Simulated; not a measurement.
System: MgH$_{2}$O$_{2}$, space group P-3m1 (No. 164), 5 atoms in the cell, relaxed with r2SCAN+rVV10; a = 3.134 Å, c = 4.613 Å (hexagonal axes). Starting point: PBE, built-in PAW set, no spin polarisation, no spin-orbit coupling, 6×6×4 k mesh, 420 eV cutoff, fixed occupations. Many-body step: G0W0 with empty bands 117, screening cutoff 120 eV and frequency treatment contour deformation.

In PBE the smallest gap over these k points is 4.60 eV, with direct gaps of 4.60 eV at Γ, 6.53 eV at A and 8.85 eV at M.

Question: What does G0W0 give?

Answer: Over the k points that were corrected, the smallest gap goes from 4.60 eV in PBE (direct at Γ) to 7.37 eV in G0W0 (direct at Γ), a change of +2.77 eV (+60 %). Counted from the valence top, the lowest empty level moves by +2.77 eV at Γ, +2.94 eV at A and +3.18 eV at M; over the 16 points that were corrected the shifts run from +2.77 to +3.33 eV: a spread of 0.56 eV on a mean of 3.02 eV, so one scissor shift doesn't describe this level. The top filled level also moves against the valence top, by −0.22 eV at K. The quasiparticle weight (renormalisation factor) lies between 0.79 and 0.86 for the top filled and first empty levels.

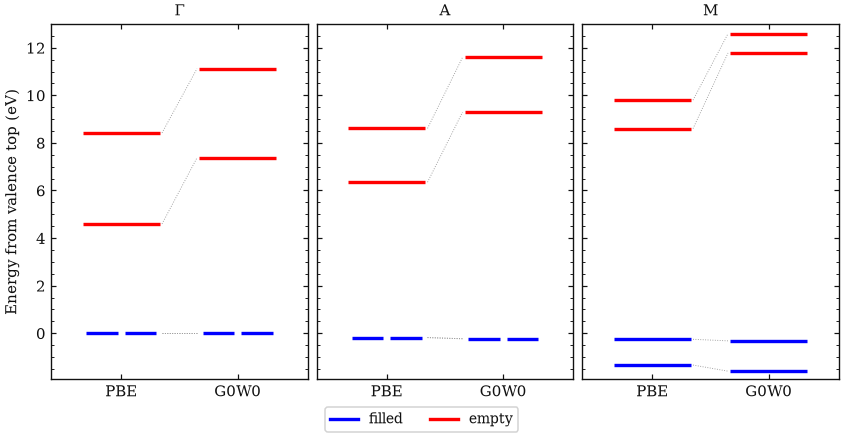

Levels at Γ, A and M in PBE and in G0W0, each set counted from its own valence top.

```csv
k point,PBE direct gap (eV),G0W0 direct gap (eV)
Γ,4.60,7.37
A,6.53,9.52
M,8.85,12.10
```

Bands, cutoffs and mesh are finite, so these values aren't at the basis limit.
